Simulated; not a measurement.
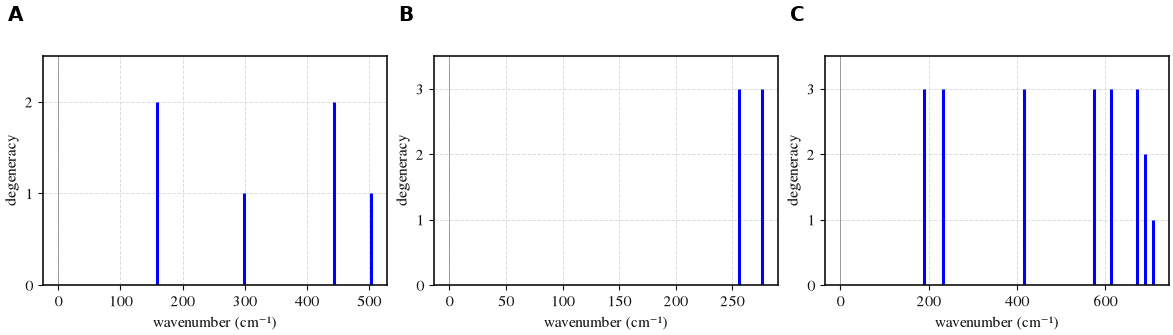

Each panel shows the zone-centre optical phonon frequencies (the three acoustic modes are left out) for one of these solids: Al₂Cu, Fm-3m (No. 225), 16.0 Å³/atom; AlGa₃N₄, P-43m (No. 215), 10.9 Å³/atom; Ti₂O, P-3m1 (No. 164), 11.9 Å³/atom.

Method: harmonic phonon frequencies at the zone centre with atoms at rest in the given cell, without the long-range term of polar modes, the three translations left out, imaginary frequencies are negative; plane waves with PAW datasets, Γ-centred k mesh. Level: PBEsol, no spin polarisation.

Question: Which panel belongs to which solid?

Answer: A is Ti₂O (modes from 159.4 to 503.6 cm⁻¹); B is Al₂Cu (modes from 255.8 to 276.4 cm⁻¹); C is AlGa₃N₄ (modes from 188.6 to 708.5 cm⁻¹).

For Al₂Cu, limits of the calculation: metal sensitive to the k mesh.

For AlGa₃N₄, limits of the calculation: response not fully shown to be converged on the k mesh.

For Ti₂O, limits of the calculation: metal sensitive to the k mesh; no spin polarisation, a magnetic state may lie lower.

Cost: 3 timed runs behind this (PBEsol phonon) needed 51 s to 5.6 min of wall time each, on 1 to 2 threads of various AMD EPYC and Intel Xeon processors. The hosts were shared, so the times are rough. The program was a development build.
